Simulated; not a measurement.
Single-point calculation, with input and output: HfS (part 2 of 2)

The same run, continued: HfS (slab, 10 atoms in the cell); DFT PBEsol, scalar-relativistic, plane waves, PAW, no spin polarisation; cutoff 420 eV, 11×8×1 k-mesh, Gaussian smearing of 0.1 eV. The structure derives from a Materials Project entry. It belongs to a series of runs on one base structure; here: (1 0 1) slab cut from the bulk.

Geometry of the input (Å; fractional positions):
```
3.3584  0.0000  0.0000
-1.6792  4.4800  0.0000
0.0000  0.0000  25.6923
S  0.2851  0.5702  0.2919
Hf 0.7107  0.4215  0.3637
S  0.9959  0.9917  0.3780
Hf 0.4215  0.8430  0.4498
S  0.7066  0.4132  0.4641
Hf 0.1322  0.2644  0.5359
S  0.4173  0.8347  0.5502
Hf 0.8430  0.6859  0.6220
S  0.1281  0.2562  0.6363
Hf 0.5537  0.1074  0.7081
```

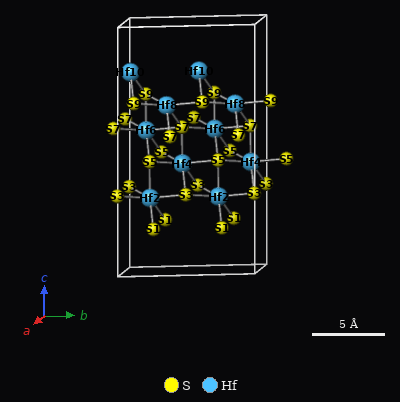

Fig. 1: The input geometry (ball-and-stick view of the 1 × 2 repeat of the cell, with the vacuum cut short, seen slightly off an axis; bonded neighbours outside the cell are drawn too; atoms are numbered from 1 in the order of the input).

**Output, continued**
```
SCF iter   1: F=—  HF=-82425.305293 eV  |F-HF|=—  |Δ(HF+E_count)|=         —  Δρ=6.58e-3  dr2=1.28e0  ethr=1.77e-3  p=0.243 e·Å  D=1.14e-1 V/Å  ΔV_dip=-2.92 eV  dr2_dipole=3.84e-4  V_vac-E_F(+/−)=3.95/6.87 eV  ⟨swp⟩=7.1  Hψ=17957  notcnv=0  defer=17
efield: sawtooth ramp at fractional position 0.9800 (placed from the atoms, in the widest stretch of the axis that holds none; the zero of the levels goes with the place), width 0.0400; the density the first Hamiltonian is built on has a dipole p = 0.243 e·Å; the dipole correction subtracts the counter field D = 1.14e-1 V/Å, which shifts the + side's vacuum level by -2.92 eV against the − side's; the planar-averaged density in the ramp window peaks in size at 8.0e-5 e/Å³
preconditioner: auto → LDOS  [metal: Δε(μ)=0.010 eV  Ē_g=16.259 eV  σ=0.100 eV  W_gap=0.06  n_scr=92 (ndim 8)  ℏωp=23.1 eV  f_vac=0.487  D(μ)=7.11/eV (n_scr^D=32)  β→1.0]
SCF iter   2: F=—  HF=-82425.253702 eV  |F-HF|=—  |Δ(HF+E_count)|=   5.16e-2  Δρ=3.03e-3  dr2=3.31e-1  ethr=7.99e-4  p=0.265 e·Å  D=1.24e-1 V/Å  ΔV_dip=-3.19 eV  dr2_dipole=2.57e-1  V_vac-E_F(+/−)=3.52/6.71 eV  ⟨swp⟩=2.0  Hψ=5320  notcnv=0  defer=382
SCF iter   3: F=—  HF=-82425.244394 eV  |F-HF|=—  |Δ(HF+E_count)|=   9.31e-3  Δρ=1.44e-3  dr2=6.67e-2  ethr=2.07e-4  p=0.253 e·Å  D=1.18e-1 V/Å  ΔV_dip=-3.04 eV  dr2_dipole=2.61e-3  V_vac-E_F(+/−)=3.62/6.66 eV  ⟨swp⟩=2.0  Hψ=4275  notcnv=0  defer=382
SCF iter   4: F=—  HF=-82425.243203 eV  |F-HF|=—  |Δ(HF+E_count)|=   1.19e-3  Δρ=8.24e-4  dr2=1.61e-2  ethr=4.17e-5  p=0.257 e·Å  D=1.20e-1 V/Å  ΔV_dip=-3.09 eV  dr2_dipole=4.86e-3  V_vac-E_F(+/−)=3.54/6.63 eV  ⟨swp⟩=2.0  Hψ=4151  notcnv=0  defer=382
SCF iter   5: F=—  HF=-82425.242292 eV  |F-HF|=—  |Δ(HF+E_count)|=   9.11e-4  Δρ=2.46e-4  dr2=1.16e-3  ethr=1.00e-5  p=0.257 e·Å  D=1.20e-1 V/Å  ΔV_dip=-3.09 eV  dr2_dipole=4.41e-4  V_vac-E_F(+/−)=3.52/6.60 eV  ⟨swp⟩=2.0  Hψ=4298  notcnv=0  defer=382
SCF iter   6: F=—  HF=-82425.242304 eV  |F-HF|=—  |Δ(HF+E_count)|=   1.13e-5  Δρ=1.28e-4  dr2=1.84e-4  ethr=7.23e-7  p=0.256 e·Å  D=1.20e-1 V/Å  ΔV_dip=-3.08 eV  dr2_dipole=3.99e-5  V_vac-E_F(+/−)=3.51/6.60 eV  ⟨swp⟩=2.0  Hψ=5012  notcnv=0  defer=382
SCF iter   7: F=—  HF=-82425.242288 eV  |F-HF|=—  |Δ(HF+E_count)|=   1.54e-5  Δρ=5.92e-5  dr2=4.25e-5  ethr=1.15e-7  p=0.256 e·Å  D=1.20e-1 V/Å  ΔV_dip=-3.08 eV  dr2_dipole=5.49e-7  V_vac-E_F(+/−)=3.52/6.60 eV  ⟨swp⟩=3.2  Hψ=7847  notcnv=0  defer=382
SCF iter   8: F=—  HF=-82425.242417 eV  |F-HF|=—  |Δ(HF+E_count)|=   1.29e-4  Δρ=2.81e-5  dr2=7.85e-6  ethr=2.65e-8  p=0.256 e·Å  D=1.20e-1 V/Å  ΔV_dip=-3.08 eV  dr2_dipole=3.99e-7  V_vac-E_F(+/−)=3.52/6.60 eV  ⟨swp⟩=2.0  Hψ=6674  notcnv=0  defer=262
SCF iter   9: F=—  HF=-82425.242417 eV  |F-HF|=—  |Δ(HF+E_count)|=   2.12e-7  Δρ=1.07e-5  dr2=9.43e-7  ethr=4.91e-9  p=0.256 e·Å  D=1.20e-1 V/Å  ΔV_dip=-3.08 eV  dr2_dipole=2.06e-9  V_vac-E_F(+/−)=3.52/6.60 eV  ⟨swp⟩=2.2  Hψ=7093  notcnv=0  defer=262
SCF iter  10: F=—  HF=-82425.242417 eV  |F-HF|=—  |Δ(HF+E_count)|=   3.72e-8  Δρ=4.97e-6  dr2=1.54e-7  ethr=5.89e-10  p=0.256 e·Å  D=1.20e-1 V/Å  ΔV_dip=-3.08 eV  dr2_dipole=1.23e-8  V_vac-E_F(+/−)=3.52/6.60 eV  ⟨swp⟩=2.9  Hψ=8109  notcnv=0  defer=262
SCF iter  11: F=-82425.242417 eV  HF=-82425.242417 eV  |F-HF|=1.65e-8  |Δ(HF+E_count)|=   3.04e-8  Δρ=2.88e-6  dr2=7.02e-8  ethr=6.25e-11  p=0.256 e·Å  D=1.20e-1 V/Å  ΔV_dip=-3.08 eV  dr2_dipole=1.80e-8  V_vac-E_F(+/−)=3.52/6.60 eV  ⟨swp⟩=21.0  Hψ=44418  notcnv=0
SCF 1 converged in 11 iterations: F = -82425.242417 eV  dr2 = 7.02e-8
  greatest PAW one-centre occupation: 0.998 electrons in one spin orbital (limit 2), on the Hf atom at site 9 (counted from 0), in its partial waves of l = 3
WARN: The output density's exchange-correlation potential varies sharply where the density is thin. Do not read a vacuum level from v_tot or v_xc, or from such a field of the output density. On a cell that repeats whose density bears no net charge and no dipole along the vacuum's axis use v_es (v_loc + v_h of the components); under efield.dipole_correction with no amplitude use v_es + v_field, which holds any external_charges[].barrier, or the levels of the report's work_function block, which leave it out; under a non-zero efield.amplitude the vacuum is tilted and has no level; on a cell that repeats and bears such a dipole with no correction it is tilted too, and efield.dipole_correction with no amplitude gives each side of its ramp a level where efield: is served; in a cell that repeats whose density bears a net charge (total_charge, or a fill off its count) it is curved and has none; of a slab under crystal.periodic whose density bears no net charge use v_es, which has a level on each side, short of where the two are joined; of another it falls or rises all the way out and has none; of a slab beside external_charges read slab_vacuum_level instead, which it has where they leave it neutral. The grid or the basis barely resolves most such structure, and the values can differ between equally converged runs; as a rule a tighter scf.convergence.dr2_threshold does not remove it. Where the density itself ripples (under the LDA too) a higher basis.ecutwfc lessens it. The files hold the spikes' plane waves up to the density's cutoff. Files: v_tot_of_output_density and the like, and their columns of v_z.tsv (output.write_potential); v_xc_of_output_density and the like, and their columns of v_comp_z.tsv (output.write_potential_components). Measured: with its Gaussian average of σ = 0.25 Å subtracted twice, the exchange-correlation potential is over 0.1 eV at 37 of the grid points where the equally averaged density (valence and model cores) is under 1e-3 e/Å³, and 0.172 eV at the most among them, at an averaged density of 9.4e-4 e/Å³. The input density's (outcome.potential() and, of a run that writes arrays, v_tot and v_xc) is over 0.1 eV, so measured, at 236 points of its own thin density, 0.172 eV at the most. See output.write_potential in the manual, Limitations
SCF converged after 11 iterations
Free energy (F): -82425.242417 eV
Harris-Foulkes:  -82425.242417 eV  (|F-HF|=1.65e-8)
Internal energy: -82425.206552 eV  (E = F + TS)
E sigma→0 (E₀):  -82425.224485 eV
Entropy (-TS):   -0.035865 eV (-3.586 meV/atom)
Fermi energy:    5.076411 eV
Dipole field:    D = 0.119674 V/Å  (p = 0.255655 e·Å, saw-weighted, corrected)
Work function:   Φ+ = 3.5204 eV   Φ− = 6.5951 eV
Levels:          The Fermi level and band energies are counted from a zero that moves with the ramp; work functions are not
--- Per-component energies (eV) ---
  E_band       = -1881.331913
  E_kinetic    = 2659.176322
  E_local      = -239513.211889  (includes V_loc(G=0)·N_el)
  E_nonlocal   = -6053.501417
  E_hartree    = 117860.639816
  E_xc         = -1970.698081
  E_vxc        = -1769.545613  (∫ρ·V_xc dr)
  E_paw        = -36952.059128  (= ΣΔE_a)
  E_vpaw       = 7085.486548  (= ΣTr[D̂ρ^β])
  E_aug_tail   = 0.000001  (compensation charges beyond the density's cutoff)
  E_efield     = 0.015298  (sawtooth field / dipole correction)
  E_vefield    = -11.000368  (∫n·V_field dr)
  E_ewald      = 81537.867321
  E_core_change = 6.565204  (= ΣΔE_core)
  E_smearing   = -0.035865  (= −TS)
  E_closure    = 0.000000  (closes the sum)
  Σ components = -82425.242417   (vs F -82425.242417, Δ=0.00e0)
--- Forces (eV/Å), atoms counted from 1 ---
  atom   1  S     -0.00026361    -1.02994680     2.22145538
  atom   2  Hf     0.00031226     1.25935496    -3.28785918
  atom   3  S     -0.00081513    -0.63199830     0.65639977
  atom   4  Hf     0.00007667     0.44148249     0.06469951
  atom   5  S      0.00099933    -0.10122613     0.19215993
  atom   6  Hf    -0.00051827     0.10624609     0.27474399
  atom   7  S      0.00015874    -0.08681120    -0.08948779
  atom   8  Hf     0.00020080     0.22943686     0.67035151
  atom   9  S     -0.00064408     0.01801476     0.19880668
  atom  10  Hf     0.00049371    -0.20452641    -0.90135696
  max |Σ_I F_I| component: 8.72e-5 eV/Å
--- Stress (GPa, compression-positive) ---
       -2.374188       0.001499       0.001074
        0.001499      -1.812705       0.942553
        0.001074       0.942553      -1.890546
  P = ⅓ Tr σ = -2.0258 GPa (-20.258 kbar)
--- Band table (eV; the first three rows and the last of 45) ---
  k-point 0: bands = ["-57.9571", "-57.1235", "-57.0616", "-57.0210", "-56.9227", "-26.7817", "-26.5169", "-26.3209", "-26.0313", "-25.9456", "-25.9033", "-25.8556", "-25.8266", "-25.7039", "-25.7009", "-25.6405", "-25.6376", "-25.5838", "-25.5561", "-25.4067", "-10.7133", "-9.9969", "-9.3833", "-8.9046", "-7.9848", "-7.9775", "-7.9605", "-7.9271", "-7.9154", "-7.8828", "-7.8571", "-7.1095", "-7.1052", "-7.1045", "-7.1006", "-7.0988", "-7.0751", "-7.0609", "-7.0538", "-7.0519", "-7.0465", "-7.0409", "-7.0340", "-7.0159", "-7.0043", "-7.0021", "-7.0001", "-6.9992", "-6.9923", "-6.9887", "-6.9756", "-6.9618", "-6.9422", "-6.9112", "-6.9109", "-6.9018", "-6.8809", "-6.8635", "-6.8306", "-6.0546", "-1.6154", "-1.5705", "-0.8937", "-0.6874", "0.0190", "0.1869", "0.4403", "0.9342", "1.0269", "1.1969", "1.3888", "1.8125", "2.2949", "3.0714", "3.3522", "3.8935", "4.1289", "4.2457", "4.4317", "4.8760", "5.1003", "5.2489", "6.5857", "6.7861", "6.8293", "7.1726", "7.5356", "7.6148", "7.7201", "7.7410", "7.9300", "8.1942", "8.3371", "8.6933", "8.7203", "8.8070"]
  k-point 1: bands = ["-57.9571", "-57.1234", "-57.0617", "-57.0209", "-56.9227", "-26.7826", "-26.5177", "-26.3211", "-26.0439", "-25.9550", "-25.8957", "-25.8659", "-25.8205", "-25.7034", "-25.7032", "-25.6392", "-25.6333", "-25.5836", "-25.5539", "-25.4063", "-10.6139", "-9.9204", "-9.3533", "-8.8747", "-7.9847", "-7.9776", "-7.9605", "-7.9271", "-7.9149", "-7.8827", "-7.8571", "-7.1103", "-7.1093", "-7.1040", "-7.0991", "-7.0984", "-7.0759", "-7.0609", "-7.0551", "-7.0523", "-7.0465", "-7.0414", "-7.0329", "-7.0154", "-7.0058", "-7.0048", "-7.0002", "-6.9994", "-6.9888", "-6.9887", "-6.9761", "-6.9619", "-6.9417", "-6.9140", "-6.9115", "-6.9010", "-6.8810", "-6.8618", "-6.8306", "-6.0693", "-1.8787", "-1.7292", "-1.0764", "-0.6659", "-0.1850", "0.4150", "0.5275", "0.7668", "1.1013", "1.3182", "1.4380", "1.8671", "2.4222", "3.0258", "3.5593", "3.8693", "4.0637", "4.2494", "4.6567", "4.8557", "5.1660", "5.2316", "6.2752", "6.6282", "7.0380", "7.0593", "7.2286", "7.4167", "7.6077", "7.8549", "7.8921", "8.2373", "8.2792", "8.4479", "8.5116", "8.7844"]
  k-point 2: bands = ["-57.9570", "-57.1229", "-57.0619", "-57.0209", "-56.9228", "-26.7849", "-26.5196", "-26.3215", "-26.0705", "-25.9696", "-25.9112", "-25.8456", "-25.8318", "-25.7088", "-25.6958", "-25.6366", "-25.6258", "-25.5831", "-25.5487", "-25.4054", "-10.3401", "-9.7214", "-9.3082", "-8.8025", "-7.9846", "-7.9777", "-7.9606", "-7.9271", "-7.9137", "-7.8825", "-7.8573", "-7.1154", "-7.1123", "-7.1028", "-7.0996", "-7.0968", "-7.0784", "-7.0609", "-7.0604", "-7.0535", "-7.0464", "-7.0405", "-7.0314", "-7.0157", "-7.0108", "-7.0061", "-7.0003", "-6.9973", "-6.9889", "-6.9861", "-6.9772", "-6.9622", "-6.9406", "-6.9218", "-6.9124", "-6.8996", "-6.8812", "-6.8582", "-6.8306", "-6.1088", "-2.4109", "-2.0371", "-1.3926", "-0.9240", "-0.1584", "0.1844", "0.7705", "0.8011", "1.2982", "1.4426", "1.5452", "2.0010", "2.6894", "3.0493", "3.6200", "3.8825", "4.1011", "4.4614", "4.8074", "4.8814", "5.2641", "5.4032", "5.9085", "6.1828", "6.7256", "6.8005", "7.1192", "7.2989", "7.3321", "7.6281", "7.6939", "8.1249", "8.2491", "8.4643", "8.7883", "9.0043"]
  k-point 44: bands = ["-57.9483", "-57.1127", "-57.0526", "-57.0112", "-56.9137", "-26.7495", "-26.5645", "-26.4944", "-26.0137", "-26.0075", "-25.9666", "-25.9054", "-25.8653", "-25.8152", "-25.7725", "-25.7530", "-25.7140", "-25.6588", "-25.6302", "-25.5266", "-9.3330", "-9.2037", "-9.1532", "-8.4017", "-7.9833", "-7.9780", "-7.9448", "-7.9265", "-7.9047", "-7.8816", "-7.8661", "-7.1131", "-7.1032", "-7.0993", "-7.0916", "-7.0869", "-7.0790", "-7.0631", "-7.0540", "-7.0403", "-7.0370", "-7.0338", "-7.0257", "-7.0155", "-7.0094", "-6.9995", "-6.9979", "-6.9867", "-6.9830", "-6.9811", "-6.9707", "-6.9552", "-6.9340", "-6.9249", "-6.9169", "-6.8861", "-6.8712", "-6.8445", "-6.8237", "-5.5832", "-2.3886", "-1.9926", "-1.7833", "-1.2407", "-1.1168", "-0.5134", "-0.1040", "-0.0139", "0.3421", "0.5691", "0.7889", "1.4043", "2.5284", "3.4536", "3.5661", "3.9705", "4.1711", "4.3538", "4.5523", "5.0359", "5.3857", "5.9850", "6.3565", "6.6119", "7.0388", "7.3989", "7.7581", "7.9009", "8.1045", "8.3227", "8.8367", "9.0307", "9.2747", "9.4688", "9.6544", "9.7289"]
```

**Summary**

| quantity | value |
| --- | --- |
| outcome | converged |
| electrons treated | 160 |
| free energy | −82425.2424 eV |
| work function, top face | 3.52 eV |
| work function, bottom face | 6.60 eV |
| Fermi energy | 5.076 eV |
| gap on the k-point mesh | none (metallic) |
| work function (upper face) | 3.52 eV |
| largest force (length of the vector) | 3.521 eV/Å |
| hardware | 1 thread of Oxide Virtual Turin-like (Zen 5), 32 GiB of memory available, shared host |
| wall time | 4 min |
| peak memory | 1.3 GiB |

The program warns: the k-point mesh lowers the symmetry that the run can use; the exchange-correlation potential is rough where the density is thin. Spin–orbit coupling is left out, which matters for Hf.
